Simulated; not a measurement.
**Geometry relaxation, with input and output: Ti4Al4H (part 1 of 3)**

System: Ti4Al4H (slab, 9 atoms in the cell).
Method: DFT PBEsol, scalar-relativistic, plane waves, PAW, no spin polarisation.

The structure derives from an entry of the Crystallography Open Database. The input holds or restrains some coordinates. It belongs to a series of runs on one base structure; here: H put at a top Al site.

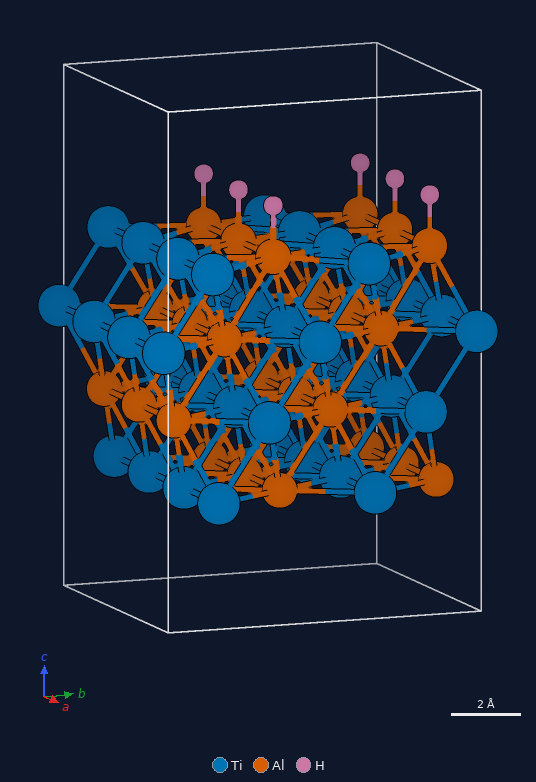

Figure 1. The input geometry (ball-and-stick view of the 3 × 2 repeat of the cell, with the vacuum cut short, seen slightly off an axis). An atom can appear more than once, as a periodic image.

Input
```yaml
crystal:
  lattice:
    - [2.7951585985, 0.0, 0.0]
    - [0.0, 4.9116531041, 0.0]
    - [0.0, 0.0, 25.895185751]
  atoms:
    - { symbol: Ti, position: [0.0, 0.3238601685, 0.3282463421] }
    - { symbol: Al, position: [0.5, 0.8238601685, 0.3282463421] }
    - { symbol: Ti, position: [0.0, 0.6477203369, 0.4170039696] }
    - { symbol: Al, position: [0.5, 0.1477203369, 0.4170039696] }
    - { symbol: Ti, position: [0.0, 0.9714622164, 0.5052707184] }
    - { symbol: Al, position: [0.5, 0.4712922267, 0.5060950249] }
    - { symbol: Ti, position: [0.0, 0.2846919189, 0.5916210053] }
    - { symbol: Al, position: [0.5, 0.7827906297, 0.596752324] }
    - { symbol: H, position: [0.5, 0.7827906297, 0.6554504934] }
basis:
  ecutwfc: 420
kpoints:
  mp_grid: { grid: [10, 6, 1] }
hamiltonian:
  xc: pbesol
scf:
  occupations: { method: gaussian, width: 0.1 }
output:
  forces: true
  eigenvalues: true
  write_density: true
  write_potential: true
  elf: true
  volumetric_format: npy
relax:
  adjacent_minimum: "off"
  f_tol: 0.03
  max_steps: 70
  constraints: [{ sites: [0, 1, 2, 3] }]
efield:
  axis: 3
  dipole_correction: true
  ramp_width: 0.04
```

Machine: 1 thread of Intel Xeon (Granite Rapids), 64 GiB of memory available, shared host.

Launch command:
```bash
dft run input.yaml --threads 1 --pin off --max-ram 2560MiB --backend cpu --events-out ev --progress --plain --runs-dir out
```

The program's output
```
Engine: dft, x86_64-unknown-linux-gnu
Pseudopotentials: kind: paw
Pseudopotential: Ti, paw, valence charge 12, recommended cutoff 420 eV (normal), Ti.paw
Pseudopotential: Al, paw, valence charge 3, recommended cutoff 420 eV (normal), Al.paw
Pseudopotential: H, paw, valence charge 1, recommended cutoff 420 eV (normal), H.paw
Functional definition: PBEsol
  exchange = pbesol_x
  correlation = pbesol_c
Crystal: 9 atoms, lattice volume = 355.511 Å³
Basis set: ecut = 420 eV, 6979 PW (Γ), exchange–correlation on 40×72×360 points (8 copies of the dense FFT grid, shifted against one another)
Bands: 40, of which v1, the nominal top of the filled ones, is band 31 counted from 1 (30 counted from 0)
Symmetry: 2 space group operations
Space group: Pm (ITA 6), of the structure as read, at distance tolerance 7.1e-5 Å
k-points: 24 of 60 (time reversal used)
Non-local potential: Ti, projectors of the file, l = 0: 3, l = 1: 2, l = 2: 3, l = 3: 1
Non-local potential: Al, projectors of the file, l = 0: 2, l = 1: 2, l = 2: 1
Non-local potential: H, projectors of the file, l = 0: 2, l = 1: 1
PAW form: soft (Blöchl's): semilocal exchange-correlation on the pseudo side does not see the compensation charge
PAW frozen core: Ti, regenerated for the run's functional, and the local potential with it (the file was generated under x = pbe(κ = 0.804, μ = 0.2195149727645171), c = pbe(β = 0.06672455060314922))
PAW frozen core: Al, regenerated for the run's functional, and the local potential with it (the file was generated under x = pbe(κ = 0.804, μ = 0.2195149727645171), c = pbe(β = 0.06672455060314922))
PAW one-centre angular grid: Ti, 590 points (default); XC on 64 Gauss nodes
PAW one-centre angular grid: Al, 110 points (default); XC on 64 Gauss nodes
PAW one-centre angular grid: H, 110 points (default); XC on 64 Gauss nodes
Initial density: superposition of atomic densities (neutral atoms: chi_scale 0, normalization atom), corrected by the library's trained network
Initial wavefunctions: pseudopotential atomic-orbital guess
Functional: x = pbesol(κ = 0.804, μ = 0.12345679012345678), c = pbesol(β = 0.046)
SCF iter   1: F=—  HF=-12008.840834 eV  |F-HF|=—  |Δ(HF+E_count)|=         —  Δρ=9.03e-3  dr2=1.55e0  ethr=1.77e-3  p=-0.021 e·Å  D=-1.07e-2 V/Å  ΔV_dip=0.28 eV  dr2_dipole=2.32e-5  V_vac-E_F(+/−)=4.67/4.39 eV  ⟨swp⟩=8.4  Hψ=4651  notcnv=0
efield: sawtooth ramp at fractional position 0.9718 (placed from the atoms, in the widest stretch of the axis that holds none; the zero of the levels goes with the place), width 0.0400; the density the first Hamiltonian is built on has a dipole p = -0.021 e·Å; the dipole correction subtracts the counter field D = -1.07e-2 V/Å, which shifts the + side's vacuum level by +0.28 eV against the − side's; the planar-averaged density in the ramp window peaks in size at 9.5e-6 e/Å³
preconditioner: auto → LDOS  [metal: Δε(μ)=0.028 eV  Ē_g=3.880 eV  σ=0.100 eV  W_gap=0.15  n_scr=42 (ndim 8)  ℏωp=10.6 eV  f_vac=0.555  D(μ)=7.13/eV (n_scr^D=36)  β→1.0]
SCF iter   2: F=—  HF=-12008.809749 eV  |F-HF|=—  |Δ(HF+E_count)|=   3.11e-2  Δρ=6.56e-3  dr2=8.71e-1  ethr=1.77e-3  p=-0.016 e·Å  D=-8.18e-3 V/Å  ΔV_dip=0.21 eV  dr2_dipole=3.75e-3  V_vac-E_F(+/−)=4.45/4.24 eV  ⟨swp⟩=2.1  Hψ=1306  notcnv=0  defer=53
SCF iter   3: F=—  HF=-12008.778401 eV  |F-HF|=—  |Δ(HF+E_count)|=   3.13e-2  Δρ=8.06e-4  dr2=5.48e-3  ethr=1.43e-3  p=-0.011 e·Å  D=-5.81e-3 V/Å  ΔV_dip=0.15 eV  dr2_dipole=6.34e-4  V_vac-E_F(+/−)=4.46/4.31 eV  ⟨swp⟩=2.0  Hψ=1056  notcnv=0  defer=53
SCF iter   4: F=—  HF=-12008.780053 eV  |F-HF|=—  |Δ(HF+E_count)|=   1.65e-3  Δρ=4.79e-4  dr2=2.76e-3  ethr=8.98e-6  p=-0.010 e·Å  D=-5.33e-3 V/Å  ΔV_dip=0.14 eV  dr2_dipole=2.07e-5  V_vac-E_F(+/−)=4.44/4.31 eV  ⟨swp⟩=2.0  Hψ=1312  notcnv=0  defer=53
SCF iter   5: F=—  HF=-12008.779983 eV  |F-HF|=—  |Δ(HF+E_count)|=   7.01e-5  Δρ=1.44e-4  dr2=1.19e-4  ethr=4.52e-6  p=-0.011 e·Å  D=-5.41e-3 V/Å  ΔV_dip=0.14 eV  dr2_dipole=7.06e-6  V_vac-E_F(+/−)=4.45/4.31 eV  ⟨swp⟩=1.8  Hψ=995  notcnv=0  defer=53
SCF iter   6: F=—  HF=-12008.780018 eV  |F-HF|=—  |Δ(HF+E_count)|=   3.53e-5  Δρ=7.25e-5  dr2=8.20e-5  ethr=1.95e-7  p=-0.011 e·Å  D=-5.45e-3 V/Å  ΔV_dip=0.14 eV  dr2_dipole=4.75e-6  V_vac-E_F(+/−)=4.45/4.31 eV  ⟨swp⟩=2.1  Hψ=1181  notcnv=0  defer=53
SCF iter   7: F=-12008.780016 eV  HF=-12008.780021 eV  |F-HF|=5.35e-6  |Δ(HF+E_count)|=   3.06e-6  Δρ=3.00e-5  dr2=8.04e-6  ethr=3.69e-8  p=-0.011 e·Å  D=-5.49e-3 V/Å  ΔV_dip=0.14 eV  dr2_dipole=2.74e-9  V_vac-E_F(+/−)=4.45/4.31 eV  ⟨swp⟩=21.0  Hψ=9046  notcnv=0
SCF 1 converged in 7 iterations: F = -12008.780016 eV  dr2 = 8.04e-6
  greatest PAW one-centre occupation: 0.999 electrons in one spin orbital (limit 2), on the Ti atom at site 2 (counted from 0), in its partial waves of l = 0
relax step   1: F+E_penalty+E_count = -12008.78001586 eV  Δ(F+E_penalty+E_count) = +0.000e0 eV  max|allowed force component| = 1.992e0 eV/Å  Δτ_max = 0.0000 Å  (7 SCF iters, dr2 threshold 2.25e-5 eV, accepted)
Initial density: handed on by an earlier stage of this run
Initial wavefunctions: those handed on with the density
iter 1 solved again at ethr=1.98e-3 eV; its pass at ethr=3.10e-3 eV (dr2=1.21e0 eV) is discarded
SCF iter   1: F=—  HF=-12008.990339 eV  |F-HF|=—  |Δ(HF+E_count)|=         —  Δρ=9.61e-3  dr2=1.22e0  ethr=1.98e-3  p=-0.011 e·Å  D=-5.49e-3 V/Å  ΔV_dip=0.14 eV  dr2_dipole=4.71e-2  V_vac-E_F(+/−)=4.44/4.30 eV  ⟨swp⟩=1.0  Hψ=3796  notcnv=0  defer=35
efield: sawtooth ramp at fractional position 0.9718 (handed on by an earlier solve), width 0.0400; the density the first Hamiltonian is built on has a dipole p = -0.011 e·Å; the dipole correction subtracts the counter field D = -5.49e-3 V/Å, which shifts the + side's vacuum level by +0.14 eV against the − side's; the planar-averaged density in the ramp window peaks in size at 2.2e-6 e/Å³
preconditioner: auto → LDOS  [metal: Δε(μ)=0.006 eV  Ē_g=3.889 eV  σ=0.100 eV  W_gap=0.03  n_scr=42 (ndim 8)  ℏωp=10.6 eV  f_vac=0.560  D(μ)=7.99/eV (n_scr^D=42)  β→1.0]
SCF iter   2: F=—  HF=-12008.933891 eV  |F-HF|=—  |Δ(HF+E_count)|=   5.64e-2  Δρ=5.61e-3  dr2=5.26e-1  ethr=1.98e-3  p=0.005 e·Å  D=2.64e-3 V/Å  ΔV_dip=-0.07 eV  dr2_dipole=1.79e-2  V_vac-E_F(+/−)=4.23/4.30 eV  ⟨swp⟩=2.2  Hψ=1397  notcnv=0  defer=35
SCF iter   3: F=—  HF=-12008.892521 eV  |F-HF|=—  |Δ(HF+E_count)|=   4.14e-2  Δρ=1.33e-3  dr2=1.82e-2  ethr=8.62e-4  p=-0.005 e·Å  D=-2.49e-3 V/Å  ΔV_dip=0.06 eV  dr2_dipole=2.08e-4  V_vac-E_F(+/−)=4.36/4.30 eV  ⟨swp⟩=2.0  Hψ=1408  notcnv=0  defer=45
SCF iter   4: F=—  HF=-12008.889107 eV  |F-HF|=—  |Δ(HF+E_count)|=   3.41e-3  Δρ=4.01e-4  dr2=1.55e-3  ethr=2.99e-5  p=-0.006 e·Å  D=-2.89e-3 V/Å  ΔV_dip=0.07 eV  dr2_dipole=2.11e-5  V_vac-E_F(+/−)=4.38/4.30 eV  ⟨swp⟩=2.7  Hψ=1519  notcnv=0  defer=44
SCF iter   5: F=—  HF=-12008.889204 eV  |F-HF|=—  |Δ(HF+E_count)|=   9.61e-5  Δρ=1.29e-4  dr2=7.12e-5  ethr=1.64e-7  p=-0.007 e·Å  D=-3.37e-3 V/Å  ΔV_dip=0.09 eV  dr2_dipole=8.62e-7  V_vac-E_F(+/−)=4.39/4.30 eV  ⟨swp⟩=22.1  Hψ=11190  notcnv=0
SCF iter   6: F=-12008.889238 eV  HF=-12008.889247 eV  |F-HF|=8.68e-6  |Δ(HF+E_count)|=   4.32e-5  Δρ=5.78e-5  dr2=2.15e-5  ethr=1.17e-7  p=-0.007 e·Å  D=-3.75e-3 V/Å  ΔV_dip=0.10 eV  dr2_dipole=2.43e-7  V_vac-E_F(+/−)=4.40/4.30 eV  ⟨swp⟩=16.3  Hψ=9723  notcnv=0
SCF 2 converged in 6 iterations: F = -12008.889238 eV  dr2 = 2.15e-5
[... from here on the iterations of each SCF are left out, up to the last one ...]
relax step   2: F+E_penalty+E_count = -12008.88923808 eV  Δ(F+E_penalty+E_count) = -1.092e-1 eV  max|allowed force component| = 5.726e-1 eV/Å  Δτ_max = 0.1929 Å  (6 SCF iters, dr2 threshold 1.00e-4 eV, accepted)
efield: sawtooth ramp at fractional position 0.9718 (handed on by an earlier solve), width 0.0400; the density the first Hamiltonian is built on has a dipole p = -0.007 e·Å; the dipole correction subtracts the counter field D = -3.75e-3 V/Å, which shifts the + side's vacuum level by +0.10 eV against the − side's; the planar-averaged density in the ramp window peaks in size at 1.5e-6 e/Å³
preconditioner: auto → LDOS  [metal: Δε(μ)=0.030 eV  Ē_g=3.867 eV  σ=0.100 eV  W_gap=0.16  n_scr=42 (ndim 8)  ℏωp=10.6 eV  f_vac=0.557  D(μ)=7.25/eV (n_scr^D=36)  β→1.0]
SCF 3 converged in 6 iterations: F = -12009.024684 eV  dr2 = 4.12e-6
relax step   3: F+E_penalty+E_count = -12009.02468400 eV  Δ(F+E_penalty+E_count) = -1.354e-1 eV  max|allowed force component| = 6.068e-1 eV/Å  Δτ_max = 0.1947 Å  (6 SCF iters, dr2 threshold 2.05e-5 eV, accepted)
efield: sawtooth ramp at fractional position 0.9718 (handed on by an earlier solve), width 0.0400; the density the first Hamiltonian is built on has a dipole p = -0.014 e·Å; the dipole correction subtracts the counter field D = -7.33e-3 V/Å, which shifts the + side's vacuum level by +0.19 eV against the − side's; the planar-averaged density in the ramp window peaks in size at 1.7e-6 e/Å³
preconditioner: auto → LDOS  [metal: Δε(μ)=0.021 eV  Ē_g=3.883 eV  σ=0.100 eV  W_gap=0.12  n_scr=42 (ndim 8)  ℏωp=10.6 eV  f_vac=0.556  D(μ)=7.03/eV (n_scr^D=36)  β→1.0]
SCF 4 converged in 5 iterations: F = -12009.240675 eV  dr2 = 2.84e-5
relax step   4: F+E_penalty+E_count = -12009.24067539 eV  Δ(F+E_penalty+E_count) = -2.160e-1 eV  max|allowed force component| = 9.144e-1 eV/Å  Δτ_max = 0.1950 Å  (5 SCF iters, dr2 threshold 3.04e-5 eV, accepted)
efield: sawtooth ramp at fractional position 0.9718 (handed on by an earlier solve), width 0.0400; the density the first Hamiltonian is built on has a dipole p = -0.018 e·Å; the dipole correction subtracts the counter field D = -9.10e-3 V/Å, which shifts the + side's vacuum level by +0.24 eV against the − side's; the planar-averaged density in the ramp window peaks in size at 2.2e-6 e/Å³
preconditioner: auto → LDOS  [metal: Δε(μ)=0.025 eV  Ē_g=3.908 eV  σ=0.100 eV  W_gap=0.14  n_scr=42 (ndim 8)  ℏωp=10.6 eV  f_vac=0.556  D(μ)=7.14/eV (n_scr^D=36)  β→1.0]
SCF 5 converged in 5 iterations: F = -12009.526182 eV  dr2 = 2.59e-5
relax step   5: F+E_penalty+E_count = -12009.52618211 eV  Δ(F+E_penalty+E_count) = -2.855e-1 eV  max|allowed force component| = 1.098e0 eV/Å  Δτ_max = 0.1950 Å  (5 SCF iters, dr2 threshold 1.00e-4 eV, accepted)
efield: sawtooth ramp at fractional position 0.9718 (handed on by an earlier solve), width 0.0400; the density the first Hamiltonian is built on has a dipole p = -0.018 e·Å; the dipole correction subtracts the counter field D = -9.37e-3 V/Å, which shifts the + side's vacuum level by +0.24 eV against the − side's; the planar-averaged density in the ramp window peaks in size at 2.5e-6 e/Å³
preconditioner: auto → LDOS  [metal: Δε(μ)=0.025 eV  Ē_g=3.924 eV  σ=0.100 eV  W_gap=0.14  n_scr=42 (ndim 8)  ℏωp=10.6 eV  f_vac=0.557  D(μ)=7.10/eV (n_scr^D=36)  β→1.0]
SCF 6 converged in 5 iterations: F = -12009.729333 eV  dr2 = 2.03e-5
relax step   6: F+E_penalty+E_count = -12009.72933254 eV  Δ(F+E_penalty+E_count) = -2.032e-1 eV  max|allowed force component| = 1.023e0 eV/Å  Δτ_max = 0.2000 Å  (5 SCF iters, dr2 threshold 1.00e-4 eV, accepted)
efield: sawtooth ramp at fractional position 0.9718 (handed on by an earlier solve), width 0.0400; the density the first Hamiltonian is built on has a dipole p = -0.028 e·Å; the dipole correction subtracts the counter field D = -1.42e-2 V/Å, which shifts the + side's vacuum level by +0.37 eV against the − side's; the planar-averaged density in the ramp window peaks in size at 1.2e-6 e/Å³
eigensolver tolerance schedule calibrated: the retry pair's looser diagonalisation under-reported the residual by θ = 0.14 (0.16/decade); ethr = c·dr2/N_el runs at the constant in force after the calibration composes with the one it found (an armed cap, an earlier calibration), c = 3.8e-2
preconditioner: auto → LDOS  [metal: Δε(μ)=0.015 eV  Ē_g=3.948 eV  σ=0.100 eV  W_gap=0.08  n_scr=42 (ndim 8)  ℏωp=10.6 eV  f_vac=0.556  D(μ)=7.60/eV (n_scr^D=42)  β→1.0]
SCF 7 converged in 5 iterations: F = -12010.042296 eV  dr2 = 1.66e-5
```

Run time: the PBEsol relaxation behind this (9 atoms in its input) took 3.3 min (wall time) on one thread of Intel Xeon 6975P-C (Granite Rapids). The machine was shared, so the time is rough. The program was a development build.
